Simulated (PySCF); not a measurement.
## Converge calculation, with input and output: Pt

Pt (Fm-3m, 1 atom in the cell), computed with Kohn-Sham DFT of a periodic cell in Gaussian orbitals, PBE, DZVP-MOLOPT-SR/GTH-PBE, no spin polarisation (PySCF 2.14.0).

The structure derives from an entry of the Crystallography Open Database. It belongs to a series of runs on one base structure; here: k mesh = 3x3x3.

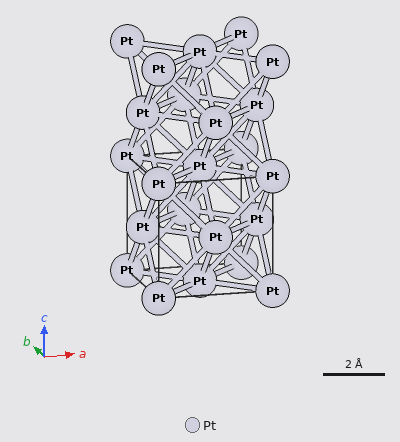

Fig. 1: The structure (ball-and-stick view of the cell 4 times as large as that of the calculation, set on its symmetry axes, repeated 1 × 1 × 2, seen slightly off an axis).

Input
```python
import json
import numpy as np
from pyscf.pbc import gto, scf, dft, df

cell = gto.Cell()
cell.basis = 'DZVP-MOLOPT-SR-GTH-q18'
cell.pseudo = 'GTH-PBE-q18'
cell.fromfile('POSCAR', format='poscar')
cell.ke_cutoff = 108  # hartree
cell.exp_to_discard = 0.02
cell.precision = 1e-08
cell.space_group_symmetry = True
cell.symmorphic = False
cell.max_memory = 2940  # MB
cell.verbose = 4
cell.build()

res = {}
kpts = cell.make_kpts([3, 3, 3], space_group_symmetry=True, time_reversal_symmetry=True)
cell.space_group_symmetry = False  # the mesh holds the operations; no search on the supercells of the integral code
mf = dft.KRKS(cell, kpts, xc='pbe')
mf = mf.multigrid_numint()
mf = mf.smearing(sigma=0.00183747, method='fermi')  # hartree
mf.conv_tol = 1e-07
mf.max_cycle = 60

mf.kernel()
res.update(converged=bool(mf.converged), e_tot=mf.e_tot, nelec=cell.nelectron, nao=cell.nao, mesh=list(map(int, cell.mesh)), a=cell.lattice_vectors().tolist(), coords=cell.atom_coords().tolist(),
           mo_energy=[np.real(x).tolist() for x in mf.mo_energy], mo_occ=[np.real(x).tolist() for x in mf.mo_occ])
res.update(e_free=mf.e_free, e_zero=mf.e_zero)
res.update(kpts=kpts.kpts_scaled_ibz.tolist(), weights=kpts.weights_ibz.tolist())
res['parts'] = {k: float(np.real(v)) for k, v in mf.scf_summary.items() if np.isscalar(v)}
json.dump(res, open('results.json', 'w'))
if not mf.converged:
    raise SystemExit('SCF not converged')

print('levels (eV)')
for i, kp in enumerate(res['kpts'][:40]):
    print('k %7.4f %7.4f %7.4f  ' % tuple(kp), ' '.join('%.3f' % (x * 27.211386) for x in res['mo_energy'][i][:14]))

mf = mf.to_khf()  # unfold to the whole mesh
kpts = mf.kpts
# Mulliken populations
dm, s = np.asarray(mf.make_rdm1()), np.asarray(mf.get_ovlp())
sites = cell.aoslice_by_atom()[:, 2:]
tot = np.einsum('kij,kji->i', dm, s).real / len(kpts)
res['mulliken'] = [cell.atom_charge(i) - tot[a0:a1].sum() for i, (a0, a1) in enumerate(sites)]
print('Mulliken charges', np.round(res['mulliken'], 5))
res['meta_lowdin'] = mf.mulliken_meta()[1].tolist()
res['done'] = True
json.dump(res, open('results.json', 'w'))
```

File POSCAR
```
Pt
1.0
    0.0000000000      1.9609000000      1.9609000000
    1.9609000000      0.0000000000      1.9609000000
    1.9609000000      1.9609000000      0.0000000000
Pt
1
Direct
    0.0000000000      0.0000000000      0.0000000000
```

Hardware: 2 threads of AMD EPYC (Zen 5), 32 GiB of memory available, shared host.

Launched with:
```bash
OMP_NUM_THREADS=2 python -u run.py > log
```

The program's output
```
Discarded 0 diffused primitive functions, 0 contracted functions
time reversal: False
k-points in IBZ                         weights
  0:  0.000000,  0.000000,  0.000000    1/27
  1:  0.666667,  0.666667, -0.000000    6/27
  2:  0.666667,  0.666667,  0.333333    12/27
  3:  0.666667,  0.666667,  0.666667    8/27

******** <class 'pyscf.pbc.scf.smearing.SmearingKsymAdaptedKRKS'> ********
method = SmearingKsymAdaptedKRKS
initial guess = minao
damping factor = 0
level_shift factor = 0
DIIS = <class 'pyscf.scf.diis.CDIIS'>
diis_start_cycle = 1
diis_space = 8
diis_damp = 0
SCF conv_tol = 1e-07
SCF conv_tol_grad = None
SCF max_cycles = 60
direct_scf = True
direct_scf_tol = 1e-13

******** PBC SCF flags ********
N kpts (BZ) = 27
N kpts (IBZ) = 4
Exchange divergence treatment (exxdiv) = ewald
    madelung (= occupied orbital energy shift) = 0.20621521791290187
    Total energy shift due to Ewald probe charge = -1/2 * Nelec*madelung = -1.85593696122
DF object = <pyscf.pbc.df.fft.FFTDF object>
XC functionals = pbe
small_rho_cutoff = 0
Uniform grid, mesh = [27 27 27]
Set gradient conv threshold to 0.000316228
nelec by numeric integration = 18.000153673954333
init E= -117.604838870675
    sigma = 0.00183747  Optimized mu = 0.801857100108  entropy = 0.900644780285
nelec by numeric integration = 17.99999999999989
    Total E(T) = -120.121056837912  Free energy = -120.122711745676  E0 = -120.121884291794
cycle= 1 E= -120.121056837912  delta_E= -2.52  |g|= 0.594  |ddm|= 8.81
    sigma = 0.00183747  Optimized mu = 0.903266351153  entropy = 0.662681701517
nelec by numeric integration = 17.999999999999872
    Total E(T) = -120.120572448172  Free energy = -120.121790105918  E0 = -120.121181277045
cycle= 2 E= -120.120572448172  delta_E= 0.000484  |g|= 0.554  |ddm|= 4.88
    sigma = 0.00183747  Optimized mu = 0.836436266342  entropy = 0.792980090733
nelec by numeric integration = 17.999999999999886
    Total E(T) = -120.165593244261  Free energy = -120.167050321388  E0 = -120.166321782825
cycle= 3 E= -120.165593244261  delta_E= -0.045  |g|= 0.03  |ddm|= 2.66
    sigma = 0.00183747  Optimized mu = 0.840734259412  entropy = 0.779349278062
nelec by numeric integration = 17.99999999999988
    Total E(T) = -120.16577726588  Free energy = -120.167209296798  E0 = -120.166493281339
cycle= 4 E= -120.16577726588  delta_E= -0.000184  |g|= 0.000583  |ddm|= 0.134
    sigma = 0.00183747  Optimized mu = 0.840623279467  entropy = 0.779697290534
nelec by numeric integration = 17.999999999999886
    Total E(T) = -120.165776669242  Free energy = -120.167209339622  E0 = -120.166493004432
cycle= 5 E= -120.165776669242  delta_E= 5.97e-07  |g|= 7.9e-06  |ddm|= 0.00279
    sigma = 0.00183747  Optimized mu = 0.840622787407  entropy = 0.77967840413
nelec by numeric integration = 17.99999999999989
    Total E(T) = -120.165776703952  Free energy = -120.167209339629  E0 = -120.16649302179
cycle= 6 E= -120.165776703952  delta_E= -3.47e-08  |g|= 3.83e-07  |ddm|= 4.97e-05
    sigma = 0.00183747  Optimized mu = 0.840622769631  entropy = 0.779679241283
nelec by numeric integration = 17.99999999999989
    Total E(T) = -120.165776702414  Free energy = -120.16720933963  E0 = -120.166493021022
Extra cycle  E= -120.165776702414  delta_E= 1.54e-09  |g|= 2.48e-07  |ddm|= 7.12e-06
converged SCF energy = -120.165776702414
levels (eV)
k  0.0000  0.0000  0.0000   -74.749 -29.412 -29.412 -29.412 13.422 19.766 19.766 19.766 21.898 21.898 43.641 46.808 46.808 46.808
k  0.6667  0.6667 -0.0000   -74.720 -29.736 -29.540 -29.540 16.783 17.532 21.447 22.532 22.532 23.079 38.642 38.642 39.227 45.771
k  0.6667  0.6667  0.3333   -74.713 -29.719 -29.717 -29.526 17.699 18.658 19.848 21.645 22.918 27.999 32.356 33.431 40.834 44.741
k  0.6667  0.6667  0.6667   -74.728 -29.751 -29.461 -29.461 16.110 19.953 19.953 20.271 22.714 22.714 34.361 46.406 46.406 48.359
Mulliken charges [-0.]
 ** Mulliken pop on meta-lowdin orthogonal AOs **
 ** Mulliken pop  **
pop of  0 Pt 5s           1.85598
pop of  0 Pt 6s           1.34479
pop of  0 Pt 7s           0.01375
pop of  0 Pt 5px          1.99994
pop of  0 Pt 5py          1.99994
pop of  0 Pt 5pz          1.99994
pop of  0 Pt 6px          0.02541
pop of  0 Pt 6py          0.02541
pop of  0 Pt 6pz          0.02541
pop of  0 Pt 5dxy         1.71423
pop of  0 Pt 5dyz         1.71423
pop of  0 Pt 5dz^2        1.75339
pop of  0 Pt 5dxz         1.71423
pop of  0 Pt 5dx2-y2      1.75339
pop of  0 Pt 6dxy         0.01199
pop of  0 Pt 6dyz         0.01199
pop of  0 Pt 6dz^2        0.00799
pop of  0 Pt 6dxz         0.01199
pop of  0 Pt 6dx2-y2      0.00799
pop of  0 Pt 5f-3         0.00112
pop of  0 Pt 5f-2         0.00149
pop of  0 Pt 5f-1         0.00106
pop of  0 Pt 5f+0         0.00120
pop of  0 Pt 5f+1         0.00106
pop of  0 Pt 5f+2         0.00098
pop of  0 Pt 5f+3         0.00112
 ** Mulliken atomic charges  **
charge of    0Pt =     -0.00000
```

Key numbers

| quantity | value |
| --- | --- |
| outcome | converged |
| space group (tolerance 0.01 Å) | Fm-3m (225) |
| electrons treated | 18 |
| free energy | −3269.9163 eV |
| total energy | −3269.8774 eV |
| Fermi energy of the self-consistent step | 22.875 eV |
| gap on the k-point mesh | none (metallic) |
| wall time | 18 s (CPU time 34 s) |
| peak memory | 0.38 GiB |

Points of doubt noted for this run: coarse mesh. Spin–orbit coupling is left out, which matters for Pt. The k-point mesh is coarse for a cell of this size, so the results may not be converged.
